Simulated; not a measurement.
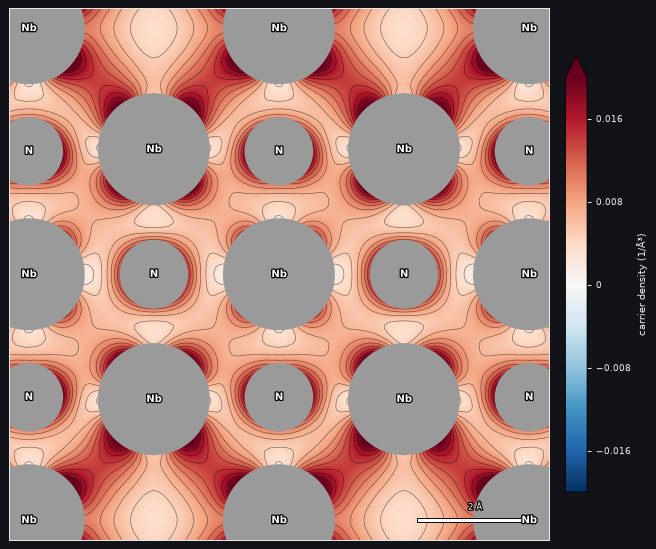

Nb$_{4}$N$_{3}$. Where the hole sits when 0.1 electron is taken from the 7-atom cell of the calculation (uniform compensating background, atoms fixed); the change of density for each carrier, counted positive where the carrier is: a map on the (010) plane of the conventional cell, with grey discs over the atomic cores. Cores are masked to 1.0 Å (Nb) and 0.6 Å (N).

Space group I4/mmm; the calculation finds a residual pressure of about −5 GPa at this fixed cell. The cell comes from a database of computed structures, not from a measurement.

Method: DFT PBE, scalar-relativistic, plane waves, PAW.

In a PAW calculation such maps are meaningful between the atoms, not at the nuclei.

> Where does the doped charge go?

Summed over atomic cells sized by the Bader volumes, the hole divides as Nb about 75 % and N about 25 %; the most favoured element is Nb, which fills 65 % of the volume.
Over the whole cell, outside the cores, it is densest at the edge of the masked core of Nb.
The counter-flow of charge adds up to under 0.1 e for each carrier.
These are shares of the net change, screening included; the states that take the carrier can be more concentrated.

Timing: of two timed runs behind this (inputs of 7 atoms), the shorter needed 19 s of wall time and the longer 20 s, on 2 threads of Intel Xeon Platinum 8488C (Sapphire Rapids). Launch command: `dft run input.yaml --threads 2 --pin off --max-ram 5120MiB --backend cpu --events-out ev --progress --plain --runs-dir out`. The hosts were shared, so the times are rough. The program was a development build.
